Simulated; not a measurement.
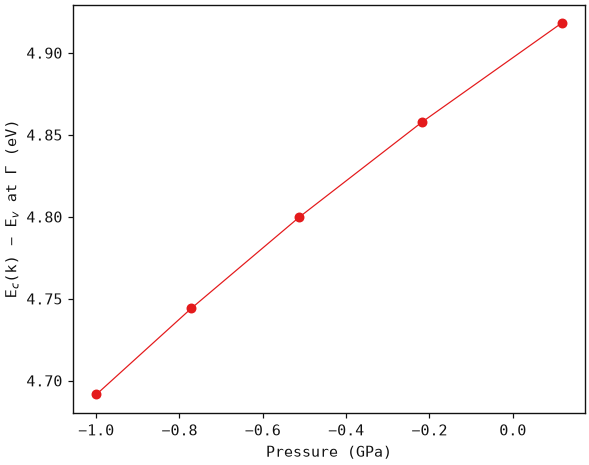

Lowest conduction level at Γ, counted from the valence-band top at Γ.

System: rocksalt RbCl, space group Fm-3m (No. 225), 2 atoms in the primitive cell. The cell is scaled uniformly. PBEsol, built-in PAW set, no spin polarisation, no spin-orbit coupling, 8×8×8 k mesh, 420 eV cutoff, Fermi-Dirac smearing of 0.02 eV.

How does this level move from −1.0 GPa to 0.1 GPa?

Answer. Γ rises by 0.23 eV.

What is the pressure coefficient?

Answer. A straight line through the points has a slope of +203 at Γ (meV per GPa).

The values:
```csv
pressure,Γ (eV),volume (Å³/atom)
−1.0 GPa,4.69,37.67
−0.8 GPa,4.74,36.95
−0.5 GPa,4.80,36.22
−0.2 GPa,4.86,35.50
0.1 GPa,4.92,34.77
```

The PAW data sets were made with another functional. LDA, GGA and most meta-GGA functionals understate gaps. The cell is a database's computed one.

Time and hardware: 5 timed runs behind this (inputs of 2 atoms) took 1.6 to 10 s of wall time each (median 1.6 s), on one thread of Intel Xeon Platinum 8581C (Emerald Rapids). The hosts were shared, and the program was a development build.
